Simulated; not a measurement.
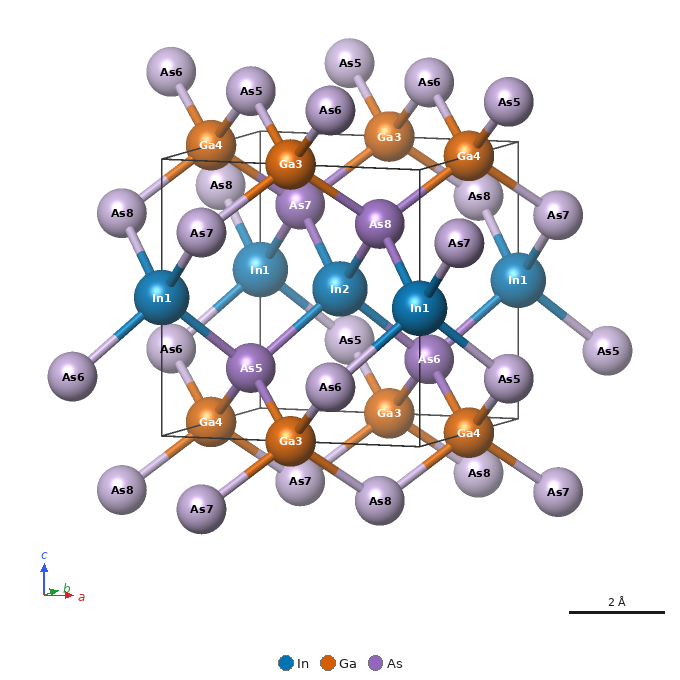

**Figure 1.** The input geometry (ball-and-stick view of the cell of the calculation, seen slightly off an axis; neighbours outside the cell are drawn fainter; atoms are numbered from 1 in the order of the input). An atom can appear more than once, as a periodic image. Near neighbours in the periodic cell (some may lie outside the picture): In has 4 As at 2.62 Å; Ga has 4 As at 2.48 Å; As has 2 Ga at 2.48 Å and 2 In at 2.62 Å.

## InGaAs₂: single-point calculation

System: InGaAs₂ (P-4m2, 8 atoms in the cell).
Method: DFT r2SCAN, scalar-relativistic, plane waves, PAW, no spin polarisation.

The structure derives from a Materials Project entry. It belongs to a series of runs on one base structure; here: the relaxed cell repeated 2 times. Figures and captions count atoms from 1; the log counts them from 0 in places.

**Log**
```
Engine: dft, aarch64-unknown-linux-gnu
Pseudopotentials: kind: paw
Pseudopotential: In, paw, valence charge 13, recommended cutoff 500 eV (meta_gga), In.paw
Pseudopotential: Ga, paw, valence charge 13, recommended cutoff 500 eV (meta_gga), Ga.paw
Pseudopotential: As, paw, valence charge 15, recommended cutoff 500 eV (meta_gga), As.paw
Functional definition: r2SCAN
  parameter k0 = 0.174
  parameter k1 = 0.065
  parameter a1 = 4.9479
  exchange = r2scan_x(k0 = k0, k1 = k1, a1 = a1)
  correlation = r2scan_c
Crystal: 8 atoms, lattice volume = 204.317 Å³
Basis set: ecut = 500 eV, 5177 PW (Γ), exchange–correlation on 180×180×180 points (64 copies of the dense FFT grid, shifted against one another)
Bands: 68, of which v1, the nominal top of the filled ones, is band 56 counted from 1 (55 counted from 0)
Symmetry: 16 space group operations
Space group: P-4m2 (ITA 115), of the structure as read, at distance tolerance 5.9e-5 Å
k-points: 40 of 216 (time reversal used)
Non-local potential: In, projectors of the file, l = 0: 2, l = 1: 2, l = 2: 2, l = 3: 2
Non-local potential: Ga, projectors of the file, l = 0: 2, l = 1: 2, l = 2: 3, l = 3: 1
Non-local potential: As, projectors of the file, l = 0: 2, l = 1: 2, l = 2: 3, l = 3: 1
PAW form: soft (Blöchl's): semilocal exchange-correlation on the pseudo side does not see the compensation charge
PAW frozen core: In, regenerated for the run's functional (the file was generated under x = pbe(κ = 0.804, μ = 0.2195149727645171), c = pbe(β = 0.06672455060314922))
PAW frozen core: Ga, regenerated for the run's functional (the file was generated under x = pbe(κ = 0.804, μ = 0.2195149727645171), c = pbe(β = 0.06672455060314922))
PAW frozen core: As, regenerated for the run's functional (the file was generated under x = pbe(κ = 0.804, μ = 0.2195149727645171), c = pbe(β = 0.06672455060314922))
PAW one-centre angular grid: In, 590 points (default); XC on 289 of its mesh's 2783 points in the sphere
PAW one-centre angular grid: Ga, 590 points (default); XC on 160 Gauss nodes
PAW one-centre angular grid: As, 590 points (default); XC on 160 Gauss nodes
Initial density: superposition of atomic densities (neutral atoms: chi_scale 0, normalization atom), corrected by the library's trained network
Initial wavefunctions: pseudopotential atomic-orbital guess
Functional: x = r2scan, c = r2scan; τ floored in thin density (d = 2e-4 eV/Å³)
SCF iter   1: F=—  HF=-38265.652678 eV  |F-HF|=—  |Δ(HF+E_count)|=         —  Δρ=7.03e-3  dr2=4.44e-2  dr2_τ=2.46e-2  ethr=1.77e-3  ⟨swp⟩=6.3  Hψ=10510  notcnv=0  defer=11
preconditioner: auto → Resta (q_TF=auto, 2.468 Å⁻¹)  ε∞=3.2  [insulator: Δε(μ)=0.246 eV  Ē_g=15.008 eV  σ=0.030 eV  W_gap=1.00  n_scr=56 (ndim 8)  ℏωp=22.0 eV  f_vac=0.098  D(μ)=0.00/eV (n_scr^D=0)  ε∞_Penn≈3.2]
SCF iter   2: F=—  HF=-38265.681535 eV  |F-HF|=—  |Δ(HF+E_count)|=   2.89e-2  Δρ=2.27e-3  dr2=6.95e-3  dr2_τ=2.14e-4  ethr=3.96e-5  ⟨swp⟩=2.9  Hψ=5716  notcnv=0  defer=265
SCF iter   3: F=—  HF=-38265.681558 eV  |F-HF|=—  |Δ(HF+E_count)|=   2.31e-5  Δρ=1.48e-3  dr2=2.53e-3  dr2_τ=3.59e-5  ethr=6.21e-6  ⟨swp⟩=2.5  Hψ=3778  notcnv=0  defer=265
SCF iter   4: F=—  HF=-38265.681917 eV  |F-HF|=—  |Δ(HF+E_count)|=   3.59e-4  Δρ=2.63e-4  dr2=1.70e-4  dr2_τ=3.12e-6  ethr=2.26e-6  ⟨swp⟩=2.2  Hψ=3562  notcnv=0  defer=265
SCF iter   5: F=—  HF=-38265.681964 eV  |F-HF|=—  |Δ(HF+E_count)|=   4.67e-5  Δρ=8.72e-5  dr2=2.09e-5  dr2_τ=3.13e-7  ethr=1.52e-7  ⟨swp⟩=2.0  Hψ=4695  notcnv=0  defer=265
SCF iter   6: F=—  HF=-38265.681942 eV  |F-HF|=—  |Δ(HF+E_count)|=   2.23e-5  Δρ=4.08e-5  dr2=4.70e-6  dr2_τ=5.85e-8  ethr=1.87e-8  ⟨swp⟩=2.0  Hψ=4695  notcnv=0  defer=265
SCF iter   7: F=—  HF=-38265.681944 eV  |F-HF|=—  |Δ(HF+E_count)|=   2.32e-6  Δρ=7.37e-6  dr2=1.24e-7  dr2_τ=1.73e-9  ethr=4.19e-9  ⟨swp⟩=2.0  Hψ=3480  notcnv=0  defer=265
SCF iter   8: F=-38265.681944 eV  HF=-38265.681944 eV  |F-HF|=3.06e-9  |Δ(HF+E_count)|=   1.04e-7  Δρ=1.76e-6  dr2=8.04e-9  dr2_τ=8.30e-11  ethr=8.93e-11  ⟨swp⟩=13.4  Hψ=18970  notcnv=0
SCF 1 converged in 8 iterations: F = -38265.681944 eV  dr2 = 8.04e-9
  greatest PAW one-centre occupation: 0.999 electrons in one spin orbital (limit 2), on the As atom at site 7 (counted from 0), in its partial waves of l = 2
SCF converged after 8 iterations
Free energy (F): -38265.681944 eV
Harris-Foulkes:  -38265.681944 eV  (|F-HF|=3.06e-9)
Internal energy: -38265.681944 eV  (E = F + TS)
E sigma→0 (E₀):  -38265.681944 eV
Fermi energy:    7.741576 eV
--- Per-component energies (eV) ---
  E_band       = -1346.067915
  E_kinetic    = 1128.623727
  E_local      = -14577.226589  (includes V_loc(G=0)·N_el)
  E_nonlocal   = -1089.595744
  E_hartree    = 7211.307314
  E_xc         = -822.226179
  E_vxc        = -668.167001  (∫ρ·V_xc dr)
  E_paw        = -19770.704542  (= ΣΔE_a)
  E_vpaw       = -600.847975  (= ΣTr[D̂ρ^β])
  E_aug_tail   = -0.000092  (compensation charges beyond the density's cutoff)
  E_vtau       = 38.532691  (kinetic-family band-sum trace: ∫τ·v_τ [+ j·A + Jᵃ·Aᵃ] dr)
  E_ewald      = -10340.655161
  E_core_change = -5.204679  (= ΣΔE_core)
  E_smearing   = -0.000000  (= −TS)
  E_closure    = -0.000000  (closes the sum)
  Σ components = -38265.681944   (vs F -38265.681944, Δ=0.00e0)
--- Forces (eV/Å), atoms counted from 1 ---
  atom   1  In     0.00000000    -0.00000000     0.00000000
  atom   2  In     0.00000000    -0.00000000     0.00000000
  atom   3  Ga     0.00000000     0.00000000     0.00000000
  atom   4  Ga     0.00000000     0.00000000     0.00000000
  atom   5  As    -0.00000000     0.00000000     0.00233117
  atom   6  As    -0.00000000     0.00000000     0.00233117
  atom   7  As    -0.00000000    -0.00000000    -0.00233117
  atom   8  As    -0.00000000    -0.00000000    -0.00233117
  max |Σ_I F_I| component: 2.13e-16 eV/Å
--- Stress (GPa, compression-positive) ---
       -0.034196      -0.000000      -0.000000
       -0.000000      -0.034196      -0.000000
       -0.000000       0.000000       0.002545
  P = ⅓ Tr σ = -0.0219 GPa (-0.219 kbar)
--- Band table (eV; the first three rows and the last of 40) ---
  k-point 0: bands = ["-28.1376", "-28.1363", "-28.1363", "-28.1355", "-28.1338", "-28.1335", "-28.1323", "-28.1323", "-28.1278", "-28.1267", "-28.1267", "-28.1261", "-28.1189", "-28.1189", "-28.1187", "-28.1186", "-28.1186", "-28.1179", "-28.1176", "-28.1176", "-7.7665", "-7.7581", "-7.7581", "-7.6894", "-7.6894", "-7.6609", "-7.6497", "-7.6356", "-7.6322", "-7.6146", "-7.3997", "-7.3468", "-7.3468", "-7.2553", "-7.2553", "-7.2114", "-7.2113", "-7.1824", "-7.1672", "-7.1498", "-5.0749", "-2.7945", "-2.7846", "-2.7846", "0.6703", "1.1644", "1.7019", "4.8573", "4.9921", "4.9921", "5.0297", "5.0297", "5.2174", "7.4236", "7.5928", "7.5928", "7.8883", "9.3597", "9.3597", "9.4423", "9.5244", "9.7614", "9.8601", "11.7265", "11.7265", "11.7582", "15.5590", "17.4378"]
  k-point 1: bands = ["-28.1375", "-28.1363", "-28.1363", "-28.1356", "-28.1337", "-28.1335", "-28.1323", "-28.1323", "-28.1277", "-28.1267", "-28.1267", "-28.1262", "-28.1188", "-28.1188", "-28.1187", "-28.1187", "-28.1185", "-28.1179", "-28.1177", "-28.1177", "-7.7644", "-7.7564", "-7.7564", "-7.6890", "-7.6890", "-7.6610", "-7.6495", "-7.6353", "-7.6320", "-7.6146", "-7.4069", "-7.3502", "-7.3502", "-7.2561", "-7.2561", "-7.2113", "-7.2113", "-7.1814", "-7.1673", "-7.1496", "-4.9736", "-3.0441", "-2.7717", "-2.7717", "0.6920", "1.5399", "1.7601", "4.7160", "4.8658", "4.8658", "4.9518", "5.0959", "5.0959", "6.2608", "7.3141", "7.3141", "8.9631", "9.4197", "9.8292", "9.8292", "10.0414", "10.0787", "10.2658", "11.4471", "12.1377", "12.1377", "15.9701", "16.5166"]
  k-point 2: bands = ["-28.1373", "-28.1362", "-28.1362", "-28.1359", "-28.1337", "-28.1335", "-28.1323", "-28.1323", "-28.1275", "-28.1267", "-28.1267", "-28.1264", "-28.1188", "-28.1188", "-28.1188", "-28.1186", "-28.1185", "-28.1180", "-28.1177", "-28.1177", "-7.7601", "-7.7529", "-7.7529", "-7.6880", "-7.6880", "-7.6612", "-7.6491", "-7.6347", "-7.6315", "-7.6145", "-7.4208", "-7.3571", "-7.3571", "-7.2578", "-7.2578", "-7.2112", "-7.2110", "-7.1796", "-7.1673", "-7.1492", "-4.6866", "-3.5776", "-2.7457", "-2.7457", "0.7374", "1.8939", "2.4526", "4.4600", "4.4821", "4.5850", "4.5850", "4.9153", "5.3826", "5.3826", "6.7387", "6.7387", "9.5413", "9.8321", "10.7273", "11.0032", "11.0187", "11.0187", "11.2517", "11.2851", "13.1176", "13.1176", "14.6570", "14.6570"]
  k-point 39: bands = ["-28.1366", "-28.1366", "-28.1363", "-28.1363", "-28.1334", "-28.1334", "-28.1326", "-28.1326", "-28.1269", "-28.1269", "-28.1268", "-28.1268", "-28.1186", "-28.1186", "-28.1185", "-28.1185", "-28.1185", "-28.1185", "-28.1179", "-28.1179", "-7.7485", "-7.7485", "-7.7256", "-7.7256", "-7.6870", "-7.6870", "-7.6393", "-7.6393", "-7.6233", "-7.6233", "-7.3854", "-7.3854", "-7.3205", "-7.3205", "-7.2527", "-7.2527", "-7.1853", "-7.1853", "-7.1569", "-7.1569", "-3.4690", "-3.4690", "-3.4053", "-3.4053", "1.1231", "1.1231", "1.5115", "1.5115", "6.1318", "6.1318", "6.4476", "6.4476", "6.4792", "6.4792", "6.8245", "6.8245", "8.5212", "8.5212", "9.0639", "9.0639", "12.1955", "12.1955", "12.5560", "12.5560", "12.6484", "12.6484", "12.8503", "12.8503"]
```

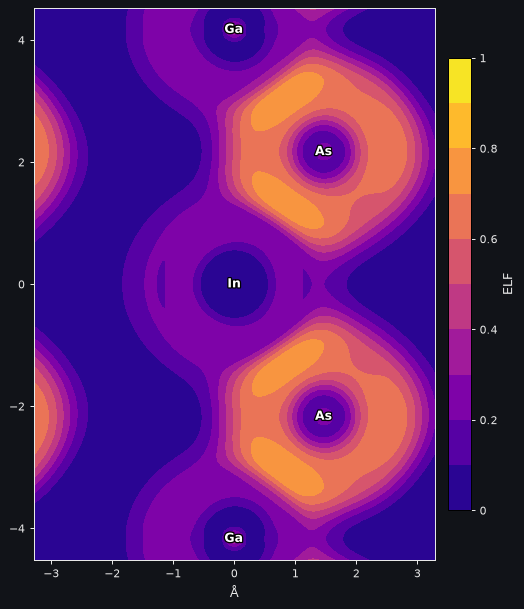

**Figure 2.** ELF on the (101) plane of the calculation cell. Atoms in the plane: In, Ga and As. In–As (2.62 Å): the ELF peaks at about 0.75 between the atoms, which marks a shared electron pair. The fields are those of the smooth PAW valence density.

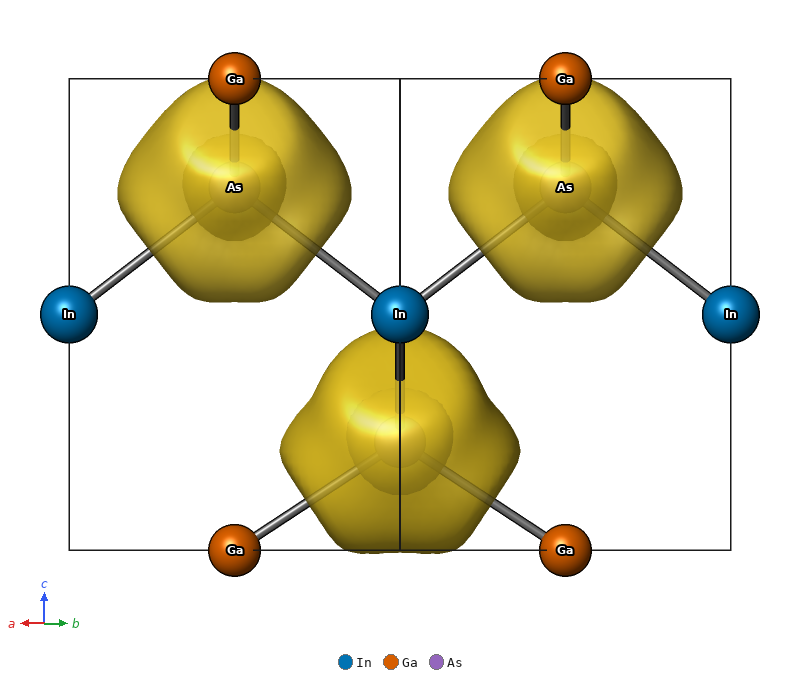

**Figure 3.** Isosurface of the ELF at 0.55 (yellow), seen along [110]. Only the valence region is drawn (cores and ρ < 0.01 e/Å³ removed). Sticks mark near contacts. The outline is the calculation cell. Along the contacts the grid gives the following. Ga–As (2.48 Å): the ELF peaks at about 0.80 between the atoms, which marks a shared electron pair.

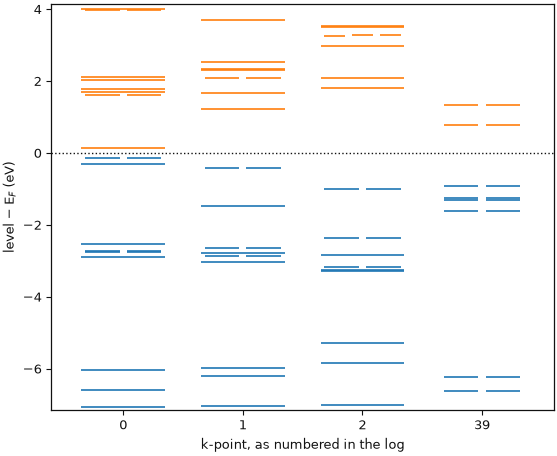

**Figure 4.** Kohn–Sham levels near the Fermi level (dotted) at the few k-points that the log prints; levels within 0.02 eV of each other stand side by side. Among these points the highest filled and lowest empty levels are 0.30 eV apart, which is the gap on the mesh.

The run was set up as follows.

**The input**
```yaml
crystal:
  lattice:
    - [4.153282168, 4.153282168, 0.0]
    - [4.153282168, -4.153282168, 0.0]
    - [0.0, 0.0, -5.92230263]
  atoms:
    - { symbol: In, position: [0.0, 0.0, 0.5] }
    - { symbol: In, position: [0.5, 0.5, 0.5] }
    - { symbol: Ga, position: [0.5, 0.0, 1.0] }
    - { symbol: Ga, position: [0.0, 0.5, 1.0] }
    - { symbol: As, position: [0.25, 0.25, 0.2301128826] }
    - { symbol: As, position: [0.75, 0.75, 0.2301128826] }
    - { symbol: As, position: [0.25, 0.75, 0.7698871174] }
    - { symbol: As, position: [0.75, 0.25, 0.7698871174] }
basis:
  ecutwfc: 500
kpoints:
  mp_grid: { grid: [6, 6, 6] }
hamiltonian:
  xc: r2scan
scf:
  occupations: { method: gaussian, width: 0.03 }
output:
  forces: true
  stress: true
  eigenvalues: true
  write_density: true
  write_potential: true
  elf: true
  volumetric_format: npy
```

Run as:
```bash
dft run input.yaml --threads 2 --pin off --max-ram 5120MiB --backend cpu --events-out ev --progress --plain --runs-dir out
```

**Key numbers**

```json
{"quantity": "outcome", "value": "converged"}
{"quantity": "space group (tolerance 0.01 Å)", "value": "P-4m2 (115)"}
{"quantity": "electrons treated", "value": "112"}
{"quantity": "free energy", "value": "−38265.6819 eV"}
{"quantity": "Fermi energy", "value": "7.742 eV"}
{"quantity": "gap on the k-point mesh", "value": "0.30 eV"}
{"quantity": "pressure", "value": "−0.02 GPa"}
{"quantity": "largest force (length of the vector)", "value": "0.002 eV/Å"}
{"quantity": "hardware", "value": "2 threads of Arm Neoverse V2, 24 GiB of memory available, shared host"}
{"quantity": "wall time", "value": "72 s (CPU time 2.4 min)"}
{"quantity": "peak memory", "value": "1.1 GiB"}
```
